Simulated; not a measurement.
CoO: single-point calculation

System: CoO (R3m, 4 atoms in the cell).
Method: DFT PBEsol, scalar-relativistic, plane waves, PAW, spin-polarised.

The structure derives from a Materials Project entry. Figures and captions count atoms from 1; the log counts them from 0 in places.

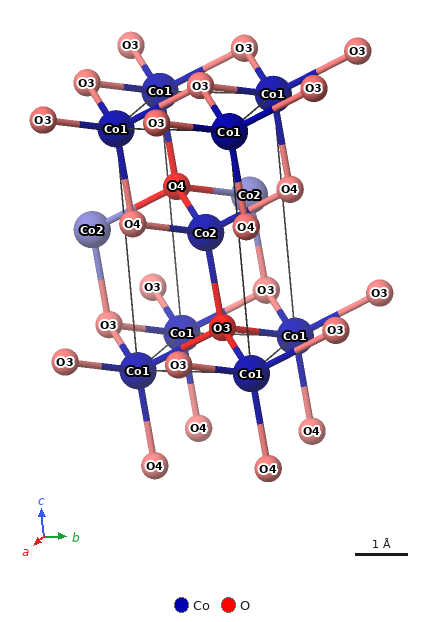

*The input geometry (ball-and-stick view of the reduced cell, seen slightly off an axis; neighbours outside the cell are drawn fainter; atoms are numbered from 1 in the order of the input). An atom can appear more than once, as a periodic image.*

Near neighbours in the periodic cell (some may lie outside the picture): Co has 4 O at 1.91 to 1.96 Å; O has 4 Co at 1.91 to 1.96 Å.

### Summary

```json
{"quantity": "outcome", "value": "converged"}
{"quantity": "space group (tolerance 0.01 Å)", "value": "R3m (160)"}
{"quantity": "electrons treated", "value": "46"}
{"quantity": "free energy", "value": "−11305.1778 eV"}
{"quantity": "Fermi energy", "value": "11.192 eV"}
{"quantity": "gap on the k-point mesh", "value": "none (metallic)"}
{"quantity": "net moment of the cell", "value": "0.00 μB"}
{"quantity": "integrated absolute moment", "value": "4.82 μB"}
{"quantity": "pressure", "value": "−9.83 GPa"}
{"quantity": "largest force (length of the vector)", "value": "0.109 eV/Å"}
{"quantity": "hardware", "value": "1 thread of Intel Xeon (Granite Rapids), 32 GiB of memory available, shared host"}
{"quantity": "wall time", "value": "2.5 min"}
{"quantity": "peak memory", "value": "1.6 GiB"}
```

### Notes

The cell is under a tension of 9.8 GPa at this level, so it is not at its volume of zero pressure.

### Input file
```yaml
crystal:
  lattice:
    - [1.6022198417, 0.9250420569, 5.1329417806]
    - [-1.6022198417, 0.9250420569, 5.1329417806]
    - [0.0, -1.8500841138, 5.1329417806]
  atoms:
    - { symbol: Co, position: [0.99948773, 0.99948773, 0.99948773], spin: -2.21 }
    - { symbol: Co, position: [0.49949059, 0.49949059, 0.49949059], spin: 2.21 }
    - { symbol: O, position: [0.37549553, 0.37549553, 0.37549553], spin: -0.16 }
    - { symbol: O, position: [0.8755255, 0.8755255, 0.8755255], spin: 0.16 }
basis:
  ecutwfc: 420
kpoints:
  mp_grid: { grid: [18, 18, 18] }
hamiltonian:
  xc: pbesol
scf:
  occupations: { method: gaussian, width: 0.1 }
output:
  forces: true
  stress: true
  eigenvalues: true
  populations: true
  write_density: true
  write_potential: true
  elf: true
  volumetric_format: npy
magnetization:
  spin_polarized: true
```

Launched with:
```bash
dft run input.yaml --threads 1 --pin off --max-ram 2560MiB --backend cpu --events-out ev --progress --plain --runs-dir out
```

### The program's output
```
basis.fft_grid_basis auto: the FFT boxes are laid along the combinations [[1, -1, 0], [0, 1, 0], [0, -1, 1]] of the cell's own vectors, 3.204, 5.456 and 3.204 Å long. The dense box has 24×40×24 points. Along the cell's own vectors, as sized, it would have 40×40×40, 2.78 times as many. Of the 6 symmetry operations that the crystal satisfies within crystal.symmetry.tolerance (time reversal apart; of a slab, those that keep its plane) the dense box along the cell's own vectors carries 6, and the one as laid loses 4 of those. basis.fft_grid_basis: typed keeps the cell's own vectors: state it where this run's energies or levels are differenced outside the engine with another run's, or held beside a run that keeps those vectors. Those combinations have planes normal to reciprocal vector 3, as the cell's own vectors have. Each planar average written beside output.write_density, output.write_potential has a row for each plane of the box: 24. The volumetric files lie along those combinations, not along the cell's own vectors: a cube or XSF file states them, and fields.json those of NumPy files.
Engine: dft, x86_64-unknown-linux-gnu
Pseudopotentials: kind: paw
Pseudopotential: Co, paw, valence charge 17, recommended cutoff 420 eV (normal), Co.paw
Pseudopotential: O, paw, valence charge 6, recommended cutoff 420 eV (normal), O.paw
Functional definition: PBEsol
  exchange = pbesol_x
  correlation = pbesol_c
Crystal: 4 atoms, lattice volume = 45.646 Å³
Basis set: ecut = 420 eV, 911 PW (Γ), FFT grids on a1−a2, a2, −a2+a3, exchange–correlation on 48×80×48 points (8 copies of the dense FFT grid, shifted against one another)
Bands: 31, of which v1, the nominal top of the filled ones, is band 23 counted from 1 (22 counted from 0)
Symmetry: 6 space group operations
Space group: R3m (ITA 160), of the structure as read, at distance tolerance 3.6e-5 Å
Magnetic group: BNS 160.65 (UNI 1295), of the structure as read, at distance tolerance 3.6e-5 Å
k-points: 580 of 5832 (time reversal used)
Non-local potential: Co, projectors of the file, l = 0: 3, l = 1: 2, l = 2: 3, l = 3: 1
Non-local potential: O, projectors of the file, l = 0: 2, l = 1: 2, l = 2: 1
PAW form: soft (Blöchl's): semilocal exchange-correlation on the pseudo side does not see the compensation charge
PAW frozen core: Co, regenerated for the run's functional, and the local potential with it (the file was generated under x = pbe(κ = 0.804, μ = 0.2195149727645171), c = pbe(β = 0.06672455060314922))
PAW frozen core: O, regenerated for the run's functional, and the local potential with it (the file was generated under x = pbe(κ = 0.804, μ = 0.2195149727645171), c = pbe(β = 0.06672455060314922))
PAW one-centre angular grid: Co, 590 points (default); XC on 64 Gauss nodes
PAW one-centre angular grid: O, 110 points (default); XC on 64 Gauss nodes
Initial density: superposition of atomic densities (chi_scale 0.1, normalization cell, long waves kept (reshape's long-wave potential 0.00 eV rms))
Starting moments: Σ|m| = 4.74 μB on 4 of 4 sites
Starting magnetic order: compensated ferrimagnet; no operation exchanges its spin sublattices
Initial wavefunctions: pseudopotential atomic-orbital guess
Functional: x = pbesol(κ = 0.804, μ = 0.12345679012345678), c = pbesol(β = 0.046)
SCF iter   1: F=—  HF=-11302.167497 eV  |F-HF|=—  |Δ(HF+E_count)|=         —  Δρ=1.08e-1 (↑1.08e-1 ↓1.08e-1)  dr2=1.51e1  dr2_m=4.61e-1  M=0.000 μB ∫|m|=3.605 μB  β_m=0.30  ethr=3.10e-3  ⟨swp⟩=5.2  Hψ=130793  notcnv=0  defer=739
Mixer restart at iter 1: flushing history
preconditioner: auto → Kerker (q_TF=auto, 2.732 Å⁻¹)  [metal: Δε(μ)=0.001 eV  Ē_g=10.461 eV  σ=0.100 eV  W_gap=0.00  n_scr=16 (ndim 8)  ℏωp=30.1 eV  f_vac=0.000  D(μ)=5.72/eV (n_scr^D=90)]
spin=Collinear: Kerker preconditioning applied to the charge; magnetization (m = ρ↑ − ρ↓) channel mixes plain (no charge-response kernel on spin).
SCF iter   2: F=—  HF=-11302.559861 eV  |F-HF|=—  |Δ(HF+E_count)|=   3.92e-1  Δρ=4.39e-2 (↑4.39e-2 ↓4.38e-2)  dr2=2.90e0  dr2_m=1.04e-1  M=0.000 μB ∫|m|=3.883 μB  β_m=0.39  ethr=3.10e-3  ⟨swp⟩=3.0  Hψ=84011  notcnv=0  defer=2906
SCF iter   3: F=—  HF=-11303.831721 eV  |F-HF|=—  |Δ(HF+E_count)|=    1.27e0  Δρ=2.36e-2 (↑2.36e-2 ↓2.36e-2)  dr2=4.23e-1  dr2_m=9.00e-2  M=0.000 μB ∫|m|=4.271 μB  β_m=0.61  ethr=3.10e-3  ⟨swp⟩=2.2  Hψ=57651  notcnv=0  defer=2900
SCF iter   4: F=—  HF=-11304.787153 eV  |F-HF|=—  |Δ(HF+E_count)|=   9.55e-1  Δρ=2.30e-2 (↑2.30e-2 ↓2.30e-2)  dr2=2.36e-1  dr2_m=1.38e-1  M=0.000 μB ∫|m|=4.566 μB  β_m=0.58  ethr=9.20e-4  ⟨swp⟩=2.8  Hψ=63931  notcnv=0  defer=3042
SCF iter   5: F=—  HF=-11305.134335 eV  |F-HF|=—  |Δ(HF+E_count)|=   3.47e-1  Δρ=7.89e-3 (↑7.89e-3 ↓7.81e-3)  dr2=3.38e-2  dr2_m=1.61e-2  M=0.000 μB ∫|m|=4.748 μB  β_m=0.82  ethr=5.13e-4  ⟨swp⟩=2.0  Hψ=59622  notcnv=0  defer=3042
SCF iter   6: F=—  HF=-11305.174678 eV  |F-HF|=—  |Δ(HF+E_count)|=   4.03e-2  Δρ=4.15e-3 (↑4.15e-3 ↓3.90e-3)  dr2=9.75e-3  dr2_m=2.89e-3  M=0.001 μB ∫|m|=4.844 μB  β_m=0.91  ethr=7.34e-5  ⟨swp⟩=2.0  Hψ=77990  notcnv=0  defer=3224
SCF iter   7: F=—  HF=-11305.177204 eV  |F-HF|=—  |Δ(HF+E_count)|=   2.53e-3  Δρ=1.42e-3 (↑8.01e-4 ↓1.42e-3)  dr2=1.16e-3  dr2_m=1.41e-4  M=-0.002 μB ∫|m|=4.829 μB  β_m=0.95  ethr=2.12e-5  ⟨swp⟩=2.1  Hψ=48440  notcnv=0  defer=3224
SCF iter   8: F=—  HF=-11305.178063 eV  |F-HF|=—  |Δ(HF+E_count)|=   8.59e-4  Δρ=1.53e-3 (↑1.53e-3 ↓1.10e-3)  dr2=1.76e-3  dr2_m=2.93e-5  M=0.002 μB ∫|m|=4.824 μB  β_m=0.72  ethr=2.51e-6  ⟨swp⟩=2.0  Hψ=63669  notcnv=0  defer=3224
SCF iter   9: F=—  HF=-11305.177859 eV  |F-HF|=—  |Δ(HF+E_count)|=   2.03e-4  Δρ=2.99e-4 (↑2.07e-4 ↓2.99e-4)  dr2=3.21e-5  dr2_m=1.17e-5  M=-0.000 μB ∫|m|=4.823 μB  β_m=0.86  ethr=2.51e-6  ⟨swp⟩=2.7  Hψ=62159  notcnv=0  defer=3224
SCF iter  10: F=—  HF=-11305.177836 eV  |F-HF|=—  |Δ(HF+E_count)|=   2.34e-5  Δρ=7.34e-5 (↑6.73e-5 ↓7.34e-5)  dr2=7.12e-6  dr2_m=2.94e-7  M=0.000 μB ∫|m|=4.823 μB  β_m=0.89  ethr=6.99e-8  ⟨swp⟩=2.0  Hψ=60586  notcnv=0  defer=3224
SCF iter  11: F=—  HF=-11305.177839 eV  |F-HF|=—  |Δ(HF+E_count)|=   2.99e-6  Δρ=4.01e-5 (↑3.97e-5 ↓4.01e-5)  dr2=2.03e-6  dr2_m=1.59e-8  M=0.000 μB ∫|m|=4.823 μB  β_m=0.80  ethr=1.55e-8  ⟨swp⟩=2.3  Hψ=50962  notcnv=0  defer=3224
SCF iter  12: F=—  HF=-11305.177839 eV  |F-HF|=—  |Δ(HF+E_count)|=   3.25e-7  Δρ=1.36e-5 (↑1.36e-5 ↓1.17e-5)  dr2=1.16e-7  dr2_m=1.18e-8  M=0.000 μB ∫|m|=4.823 μB  β_m=0.80  ethr=4.41e-9  ⟨swp⟩=2.1  Hψ=54016  notcnv=0  defer=3224
SCF iter  13: F=—  HF=-11305.177839 eV  |F-HF|=—  |Δ(HF+E_count)|=   3.86e-8  Δρ=1.27e-5 (↑1.27e-5 ↓9.08e-6)  dr2=1.23e-7  dr2_m=9.25e-9  M=0.000 μB ∫|m|=4.823 μB  β_m=0.90  ethr=2.53e-10  ⟨swp⟩=2.1  Hψ=54825  notcnv=0  defer=3224
SCF iter  14: F=—  HF=-11305.177839 eV  |F-HF|=—  |Δ(HF+E_count)|=   1.74e-8  Δρ=5.05e-6 (↑5.05e-6 ↓4.50e-6)  dr2=3.52e-8  dr2_m=4.89e-10  M=0.000 μB ∫|m|=4.823 μB  β_m=0.90  ethr=2.53e-10  ⟨swp⟩=1.6  Hψ=41197  notcnv=0  defer=3224
SCF iter  15: F=-11305.177839 eV  HF=-11305.177839 eV  |F-HF|=9.41e-9  |Δ(HF+E_count)|=   2.64e-9  Δρ=3.24e-6 (↑2.68e-6 ↓3.24e-6)  dr2=1.15e-8  dr2_m=6.73e-10  M=0.000 μB ∫|m|=4.823 μB  ethr=7.65e-11  ⟨swp⟩=11.7  Hψ=227570  notcnv=0
SCF 1 converged in 15 iterations: F = -11305.177839 eV  dr2 = 1.15e-8
  greatest PAW one-centre occupation: 1.003 electrons in one spin orbital (limit 2), on the Co atom at site 1 (counted from 0), in its partial waves of l = 1
```

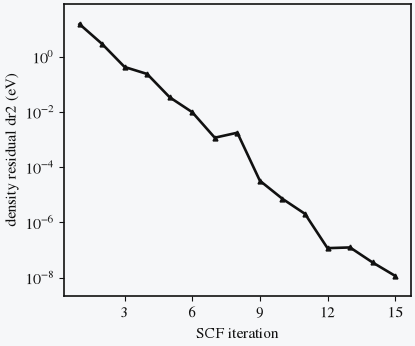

*Convergence of the self-consistent field: density residual dr2 against the SCF iteration.*

The residual falls almost steadily, with no more than small rises.

```
SCF converged after 15 iterations
Magnetization: 0.0001 μB (23.0001 up, 22.9999 down)
Absolute magnetization: 4.8226 μB (∫|ρ↑−ρ↓|, with the PAW one-centre terms)
Spin contamination: 2.3619 ħ² per cell (⟨S²⟩ above its minimum at these occupations)
Per-site moments (μB) at R_I (Å): [(-2.017330157741042, 0.7874100006093925), (2.0177970545269766, 0.7876185372767301), (-0.1510724613969763, 0.7876185372767301), (0.15100107557014839, 0.7874100006093925)]
Free energy (F): -11305.177839 eV
Harris-Foulkes:  -11305.177839 eV  (|F-HF|=9.41e-9)
Internal energy: -11305.169632 eV  (E = F + TS)
E sigma→0 (E₀):  -11305.173735 eV
Entropy (-TS):   -0.008207 eV (-2.052 meV/atom)
Fermi energy:    11.191961 eV
--- Per-component energies (eV) ---
  E_band       = -739.249932
  E_kinetic    = 1236.579987
  E_local      = -7741.970410  (includes V_loc(G=0)·N_el)
  E_nonlocal   = 1027.115619
  E_hartree    = 3187.546213
  E_xc         = -452.461665
  E_vxc        = -584.454370  (∫ρ·V_xc dr)
  E_paw        = -3275.022112  (= ΣΔE_a)
  E_vpaw       = -1051.617929  (= ΣTr[D̂ρ^β])
  E_aug_tail   = 0.005152  (compensation charges beyond the density's cutoff)
  E_ewald      = -5287.409829
  E_core_change = 0.447414  (= ΣΔE_core)
  E_smearing   = -0.008207  (= −TS)
  E_closure    = 0.000000  (closes the sum)
  Σ components = -11305.177839   (vs F -11305.177839, Δ=0.00e0)
--- Forces (eV/Å), atoms counted from 1 ---
  atom   1  Co     0.00000000    -0.00000000    -0.10394179
  atom   2  Co    -0.00000000    -0.00000000    -0.10698035
  atom   3  O      0.00000000     0.00000000     0.10877113
  atom   4  O      0.00000000     0.00000000     0.10214584
  max |Σ_I F_I| component: 5.17e-6 eV/Å
--- Stress (GPa, compression-positive) ---
       -9.247761      -0.000000       0.000000
        0.000000      -9.247761       0.000000
        0.000000       0.000000     -11.006298
  P = ⅓ Tr σ = -9.8339 GPa (-98.339 kbar)
--- Band table (eV; the first three rows and the last of 1160) ---
  k-point 0 ↑: bands = ["-85.1471", "-82.5819", "-48.7391", "-48.4808", "-48.4808", "-46.2096", "-45.9823", "-45.9823", "-8.9059", "-8.1637", "4.0541", "5.0284", "5.0284", "5.1312", "5.9131", "5.9131", "8.9993", "8.9993", "9.3399", "10.2344", "10.2344", "10.9741", "10.9741", "11.1681", "12.7556", "13.0576", "13.0576", "16.6722", "18.4046", "24.4419", "24.4419"]
  k-point 1 ↑: bands = ["-85.1470", "-82.5818", "-48.7391", "-48.4813", "-48.4809", "-46.2095", "-45.9828", "-45.9824", "-8.8890", "-8.1568", "4.0841", "4.9871", "5.0396", "5.1400", "5.8666", "5.9196", "8.9855", "8.9959", "9.3178", "10.2140", "10.2197", "10.8905", "10.9726", "11.3421", "12.7301", "13.0257", "13.0371", "16.7954", "18.4145", "24.1174", "24.4632"]
  k-point 2 ↑: bands = ["-85.1469", "-82.5817", "-48.7389", "-48.4826", "-48.4812", "-46.2093", "-45.9844", "-45.9828", "-8.8399", "-8.1373", "4.1712", "4.8726", "5.0720", "5.1646", "5.7410", "5.9378", "8.9353", "8.9870", "9.2597", "10.1621", "10.1806", "10.7733", "10.9656", "11.6984", "12.6704", "12.9403", "12.9765", "17.1383", "18.4448", "23.4067", "24.1792"]
  k-point 579 ↓: bands = ["-85.1473", "-82.5814", "-48.7393", "-48.4810", "-48.4810", "-46.2091", "-45.9819", "-45.9819", "-8.6737", "-8.4100", "4.2223", "4.6086", "5.0729", "5.0729", "5.9099", "5.9099", "8.8979", "8.8979", "9.8224", "10.0143", "10.0143", "11.2785", "11.2785", "11.9449", "13.0246", "13.0246", "13.6062", "14.0027", "21.4084", "21.6123", "24.8727"]
--- Löwdin populations: 4 sites ---
  site symbol       q [e]    m [muB]
     0     Co     15.9815    -2.1600
     1     Co     15.9816     2.1603
     2      O      6.8583    -0.2144
     3      O      6.8583     0.2143
  spilling = 0.006965 (of n_electrons = 46.000000)
```

### File populations.tsv
```
# site	symbol	l	j	q_up	q_dn
# orbitals = lowdin
# n_electrons = 46.000000
# spilling = 0.006965
0	Co	0_3S	-	0.996529	0.996291
0	Co	0_4S	-	0.232145	0.241469
0	Co	1_3P	-	2.998010	2.998822
0	Co	2_3D	-	2.684064	4.834135
1	Co	0_3S	-	0.996294	0.996532
1	Co	0_4S	-	0.241474	0.232163
1	Co	1_3P	-	2.998823	2.998011
1	Co	2_3D	-	4.834324	2.683949
2	O	0_2S	-	0.896687	0.918129
2	O	1_2P	-	2.425245	2.618236
3	O	0_2S	-	0.918110	0.896701
3	O	1_2P	-	2.618187	2.425283
```

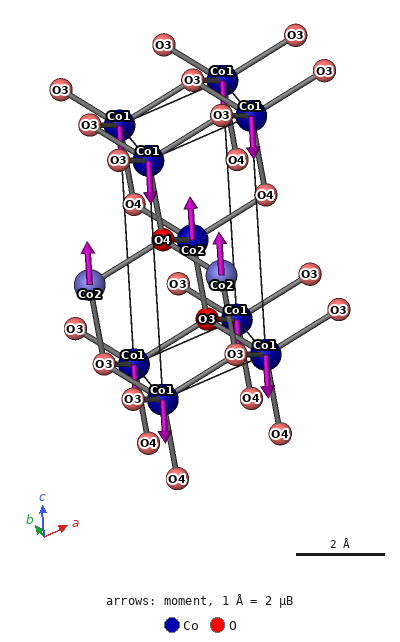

*Magnetic moments of the sites as pink arrows (ball-and-stick view of the reduced cell, seen slightly off an axis; neighbours outside the cell are drawn fainter; atoms are numbered from 1 in the order of the input); small moments hardly show. The run is collinear, so the axis drawn is arbitrary.*

Site moments: Co2 (2.02 μB); Co1 (−2.02 μB); O3 (−0.15 μB); O4 (0.15 μB). They are counted near the atoms and needn't add up to the moment of the cell.

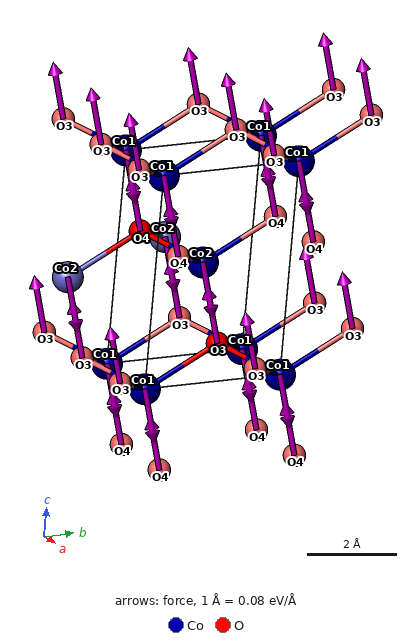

*Forces on the atoms as pink arrows (ball-and-stick view of the reduced cell, seen slightly off an axis; neighbours outside the cell are drawn fainter; atoms are numbered from 1 in the order of the input).*

The largest act on O3 (0.11 eV/Å); Co2 (0.11 eV/Å); Co1 (0.10 eV/Å); O4 (0.10 eV/Å). The geometry is not a stationary point of this energy.

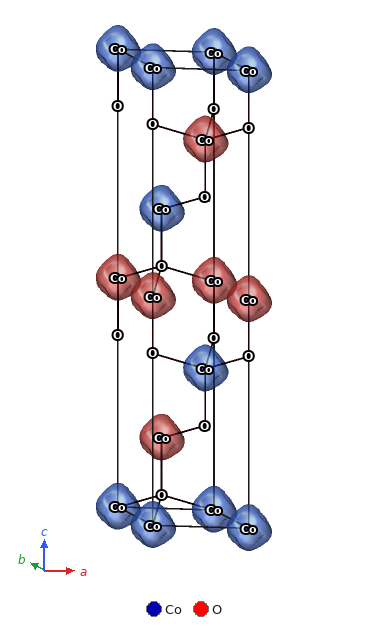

*Isosurfaces of the spin density at +0.3 (red) and −0.3 e/Å³ (blue), seen slightly off an axis. Sticks mark near contacts. The outline is the cell set on symmetry axes of the magnetic structure.*

The cell of the calculation (4 atoms) carries 0.0 μB net. In a PAW calculation such maps are meaningful between the atoms, not at the nuclei.

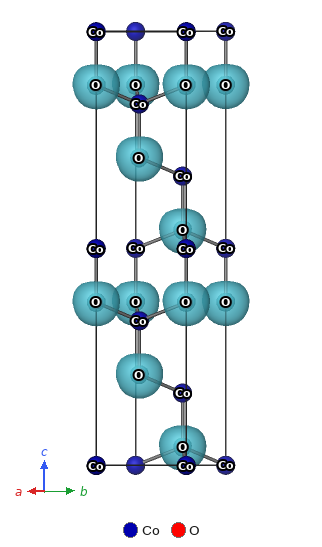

*Isosurface of the ELF at 0.65 (cyan), seen at an oblique angle. Core shells and regions of very low density are left out. Sticks mark near contacts. The outline is the cell set on symmetry axes of the magnetic structure.*

Profiles from the grid: Co–O (1.91 Å): the ELF is about 0.20 at the midpoint; a polar contact without a shared pair, in a metal. Co–O (1.96 Å): the ELF is about 0.15 at the midpoint (no shared pair; the contact is polar).
